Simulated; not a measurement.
## NaCuO2: single-point calculation (part 1 of 3)

System: NaCuO2 (8 atoms in the cell).
Method: DFT PBE+U, spin-orbit coupling, plane waves, PAW, Ueff = 2 eV on Cu atom 2 d; Ueff = 2 eV on Cu atom 6 d.

The structure derives from an entry of the Crystallography Open Database. It belongs to a series of runs on one base structure; here: canted directions held. Figures and captions count atoms from 1; the log counts them from 0 in places.

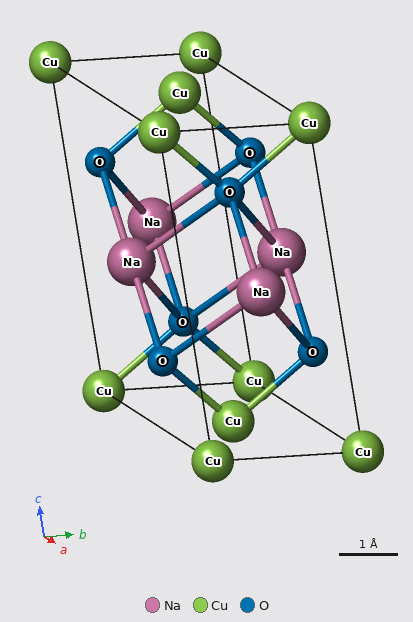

The structure (ball-and-stick view of the cell of the calculation, set on other vectors, seen slightly off an axis).

**Input file**
```yaml
crystal:
  lattice:
    - [6.3540532, 0.0, 0.0]
    - [6.3540532, 2.74799904, 0.0]
    - [-3.12159377, 0.0, 5.24582532]
  atoms:
    - { symbol: Na, position: [0.5, 0.0, 0.5] }
    - { symbol: Cu, position: [0.0, 0.0, 0.0], spin: 2.0, spin_axis: [0.0, 0.0, 1.0] }
    - { symbol: O, position: [0.655, 0.0, 0.23] }
    - { symbol: O, position: [0.345, 0.0, 0.77] }
    - { symbol: Na, position: [0.5, 0.5, 0.5] }
    - { symbol: Cu, position: [0.0, 0.5, 0.0], spin: 2.0, spin_axis: [0.5, 0.0, 0.866025] }
    - { symbol: O, position: [0.655, 0.5, 0.23] }
    - { symbol: O, position: [0.345, 0.5, 0.77] }
basis:
  ecutwfc: 420
  ecutrho_ratio: 4
kpoints:
  mp_grid: { grid: [8, 8, 4] }
hamiltonian:
  xc: pbe
  hubbard:
    sites:
      - { site: 1, l: d, u_eff: 2.0, starting_ns: [{ occupation_matrix: s1 }] }
      - { site: 5, l: d, u_eff: 2.0, starting_ns: [{ occupation_matrix: s5 }] }
    occupation_matrices:
      s1:
        spinor_matrix:
          - [[0.97, 0.0], [0.0, 0.0], [0.0, 0.0], [0.0, 0.0], [0.0, 0.0], [0.0, 0.0], [0.0, 0.0], [0.0, 0.0], [0.0, 0.0], [0.0, 0.0]]
          - [[0.0, 0.0], [0.97, 0.0], [0.0, 0.0], [0.0, 0.0], [0.0, 0.0], [0.0, 0.0], [0.0, 0.0], [0.0, 0.0], [0.0, 0.0], [0.0, 0.0]]
          - [[0.0, 0.0], [0.0, 0.0], [0.97, 0.0], [0.0, 0.0], [0.0, 0.0], [0.0, 0.0], [0.0, 0.0], [0.0, 0.0], [0.0, 0.0], [0.0, 0.0]]
          - [[0.0, 0.0], [0.0, 0.0], [0.0, 0.0], [0.97, 0.0], [0.0, 0.0], [0.0, 0.0], [0.0, 0.0], [0.0, 0.0], [0.0, 0.0], [0.0, 0.0]]
          - [[0.0, 0.0], [0.0, 0.0], [0.0, 0.0], [0.0, 0.0], [0.97, 0.0], [0.0, 0.0], [0.0, 0.0], [0.0, 0.0], [0.0, 0.0], [0.0, 0.0]]
          - [[0.0, 0.0], [0.0, 0.0], [0.0, 0.0], [0.0, 0.0], [0.0, 0.0], [0.87082, 0.0], [0.10348, 0.0], [0.0, 0.0], [0.27143, 0.0], [0.0, 0.0]]
          - [[0.0, 0.0], [0.0, 0.0], [0.0, 0.0], [0.0, 0.0], [0.0, 0.0], [0.10348, 0.0], [0.86204, 0.0], [0.0, 0.0], [-0.2832, 0.0], [0.0, 0.0]]
          - [[0.0, 0.0], [0.0, 0.0], [0.0, 0.0], [0.0, 0.0], [0.0, 0.0], [0.0, 0.0], [0.0, 0.0], [0.06554, 0.0], [0.0, 0.0], [0.20295, 0.0]]
          - [[0.0, 0.0], [0.0, 0.0], [0.0, 0.0], [0.0, 0.0], [0.0, 0.0], [0.27143, 0.0], [-0.2832, 0.0], [0.0, 0.0], [0.22714, 0.0], [0.0, 0.0]]
          - [[0.0, 0.0], [0.0, 0.0], [0.0, 0.0], [0.0, 0.0], [0.0, 0.0], [0.0, 0.0], [0.0, 0.0], [0.20295, 0.0], [0.0, 0.0], [0.92446, 0.0]]
      s5:
        spinor_matrix:
          - [[0.96336, 0.0], [0.00693, 0.0], [0.0, 0.0], [0.01818, 0.0], [0.0, 0.0], [0.02479, 0.0], [-0.02587, 0.0], [0.0, 0.0], [-0.06786, 0.0], [0.0, 0.0]]
          - [[0.00693, 0.0], [0.96277, 0.0], [0.0, 0.0], [-0.01897, 0.0], [0.0, 0.0], [-0.02587, 0.0], [0.02699, 0.0], [0.0, 0.0], [0.0708, 0.0], [0.0, 0.0]]
          - [[0.0, 0.0], [0.0, 0.0], [0.90941, 0.0], [0.0, 0.0], [0.01359, 0.0], [0.0, 0.0], [0.0, 0.0], [0.22612, 0.0], [0.0, 0.0], [-0.05074, 0.0]]
          - [[0.01818, 0.0], [-0.01897, 0.0], [0.0, 0.0], [0.92024, 0.0], [0.0, 0.0], [-0.06786, 0.0], [0.0708, 0.0], [0.0, 0.0], [0.18572, 0.0], [0.0, 0.0]]
          - [[0.0, 0.0], [0.0, 0.0], [0.01359, 0.0], [0.0, 0.0], [0.96695, 0.0], [0.0, 0.0], [0.0, 0.0], [-0.05074, 0.0], [0.0, 0.0], [0.01138, 0.0]]
          - [[0.02479, 0.0], [-0.02587, 0.0], [0.0, 0.0], [-0.06786, 0.0], [0.0, 0.0], [0.87747, 0.0], [0.09654, 0.0], [0.0, 0.0], [0.25325, 0.0], [0.0, 0.0]]
          - [[-0.02587, 0.0], [0.02699, 0.0], [0.0, 0.0], [0.0708, 0.0], [0.0, 0.0], [0.09654, 0.0], [0.86927, 0.0], [0.0, 0.0], [-0.26423, 0.0], [0.0, 0.0]]
          - [[0.0, 0.0], [0.0, 0.0], [0.22612, 0.0], [0.0, 0.0], [-0.05074, 0.0], [0.0, 0.0], [0.0, 0.0], [0.12613, 0.0], [0.0, 0.0], [0.18935, 0.0]]
          - [[-0.06786, 0.0], [0.0708, 0.0], [0.0, 0.0], [0.18572, 0.0], [0.0, 0.0], [0.25325, 0.0], [-0.26423, 0.0], [0.0, 0.0], [0.2769, 0.0], [0.0, 0.0]]
          - [[0.0, 0.0], [0.0, 0.0], [-0.05074, 0.0], [0.0, 0.0], [0.01138, 0.0], [0.0, 0.0], [0.0, 0.0], [0.18935, 0.0], [0.0, 0.0], [0.92751, 0.0]]
    ns_hold: { iters: 8 }
scf:
  occupations: { method: gaussian, width: 0.05 }
  lower_state_search: "off"
  max_iter: 150
output:
  forces: true
  stress: true
  eigenvalues: true
  populations: true
  hubbard: { sites: [{ site: 1, l: d }, { site: 5, l: d }] }
  write_density: true
  write_potential: true
  elf: true
  volumetric_format: npy
magnetization:
  noncollinear: true
  spin_orbit: true
  spin_locking: { lock_directions: true }
```

Run on 4 threads of Arm Neoverse V1, 24 GiB of memory available, shared host.

Command:
```bash
dft run input.yaml --threads 4 --pin off --max-ram 6144MiB --backend cpu --events-out ev --progress --plain --runs-dir out
```

**The program's output**
```
Warning: output.stress: scf.convergence.dr2_threshold = 1e-7 eV (the SCF's general default) is looser than the 8e-10 eV advised for a printed stress (1e-10 eV for each atom of the cell: 8). What an SCF threshold leaves in a stress goes as its square root, and in the free energy as the threshold itself, and one threshold admits the most on a small cell: of the crystals measured, under no hybrid functional and no lock of the moments, on runs that ended without the residual-converged pass, on stresses that held no estimate of that error, the worst erred by over 100 MPa in a component at 1e-7 eV an atom and by under 5 at 1e-10. Set scf.convergence.dr2_threshold to 8e-10 eV or tighter. The threshold is an SCF's pass mark: one that does not reach it within its budget of iterations ends unconverged, or closes short of it on a stop that the run arms, and scf.convergence.dr2_threshold's page says what that costs each kind of run
Warning: output.stress: the lock of the moments that magnetization.spin_locking holds to the close lets an SCF meet its threshold on dr2 anywhere within the lock's freeze window, and the stress can move with the moments there: no threshold on dr2 bounds that. The window is the square root of the freeze energy over magnetization.spin_locking.lambda. Set magnetization.spin_locking.freeze_energy_tol to 1e-7 of magnetization.spin_locking.lambda or tighter (1e-7 eV at magnetization.spin_locking.lambda's default), and hold the SCF's own gates tight with it: the threshold on dr2 and, on a non-collinear run, whose gate on the magnetisation can be let go, scf.convergence.magnetization_residual_energy_tol, under 2e-7 eV over the cell's volume in cubic angstroms (a run under these bars is not thereby shown to hold its stress)
basis.fft_grid_basis auto: the FFT boxes are laid along the combinations [[1, -1, 0], [1, 0, 0], [0, 0, 1]] of the cell's own vectors, 2.748, 6.354 and 6.104 Å long. The dense box has 20×45×45 points. Along the cell's own vectors, as sized, it would have 45×48×45, 2.40 times as many. basis.fft_grid_basis: typed keeps the cell's own vectors: state it where this run's energies or levels are differenced outside the engine with another run's, or held beside a run that keeps those vectors. Those combinations have planes normal to reciprocal vector 3, as the cell's own vectors have. Each planar average written beside output.write_density, output.write_potential has a row for each plane of the box: 45. The volumetric files lie along those combinations, not along the cell's own vectors: a cube or XSF file states them, and fields.json those of NumPy files.
Na: projections on atomic orbitals take those of the free atom [He] 2s2 2p6 3s1, of charge +0.00 (hamiltonian.pseudopotentials.projection_atoms); the dataset's partial waves leave at most 1.9e-11 of an orbital's norm unspanned inside its sphere
Cu: projections on atomic orbitals take those of the free atom [Ne] 3s2 3p6 3d10 4s1, of charge +0.00 (hamiltonian.pseudopotentials.projection_atoms); the dataset's partial waves leave at most 2.0e-9 of an orbital's norm unspanned inside its sphere
O: projections on atomic orbitals take those of the free atom [He] 2s2 2p4, of charge +0.00 (hamiltonian.pseudopotentials.projection_atoms); the dataset's partial waves leave at most 1.5e-11 of an orbital's norm unspanned inside its sphere
Engine: dft, aarch64-unknown-linux-gnu
Pseudopotentials: kind: paw_fr
Pseudopotential: Na, paw_fr, valence charge 9, recommended cutoff 420 eV (normal), Na.paw#standard-fr
Pseudopotential: Cu, paw_fr, valence charge 19, recommended cutoff 420 eV (normal), Cu.paw#standard-fr
Pseudopotential: O, paw_fr, valence charge 6, recommended cutoff 420 eV (normal), O.paw#standard-fr
Functional definition: PBE
  parameter kappa = 0.804
  parameter beta = 0.06672455060314922
  exchange = pbe_x(kappa = kappa, mu = beta*pi^2/3)
  correlation = pbe_c(beta = beta)
Crystal: 8 atoms, lattice volume = 91.597 Å³
Basis set: ecut = 420 eV, 1801 PW (Γ), FFT grids on a1−a2, a1, a3, exchange–correlation on 40×90×90 points (8 copies of the dense FFT grid, shifted against one another)
Bands: 96, of which v1, the nominal top of the filled ones, is band 80 counted from 1 (79 counted from 0)
Symmetry: 2 space group operations + 2 with time reversal
Magnetic group: BNS 10.46 (UNI 53), of the structure as read, at distance tolerance 4.5e-5 Å
k-points: 90 of 256 (time reversal used)
Projection manifold: j_resolved (fully-relativistic pseudo-atomic orbitals)
Non-local potential: Na, projectors of the file, l = 0: 3, l = 1: 4, l = 2: 2
Non-local potential: Cu, projectors of the file, l = 0: 3, l = 1: 4, l = 2: 6, l = 3: 2
Non-local potential: O, projectors of the file, l = 0: 2, l = 1: 4, l = 2: 2
PAW form: soft (Blöchl's): semilocal exchange-correlation on the pseudo side does not see the compensation charge
PAW one-centre angular grid: Na, 110 points (default); XC on 185 of its mesh's 2595 points in the sphere
PAW one-centre angular grid: Cu, 590 points (default); XC on 64 Gauss nodes
PAW one-centre angular grid: O, 110 points (default); XC on 64 Gauss nodes
Initial density: superposition of atomic densities (chi_scale 0.1, normalization cell, long waves kept (reshape's long-wave potential 0.04 eV rms))
Starting moments: Σ|m| = 4 μB on 2 of 8 sites
Initial wavefunctions: pseudopotential atomic-orbital guess
Functional: x = pbe(κ = 0.804, μ = 0.2195149727645171), c = pbe(β = 0.06672455060314922)
```

Timing: the run behind this (8 atoms in its input) took 4.3 min on 4 threads of Arm Neoverse V1. The machine was shared with other jobs. The program was a development build.
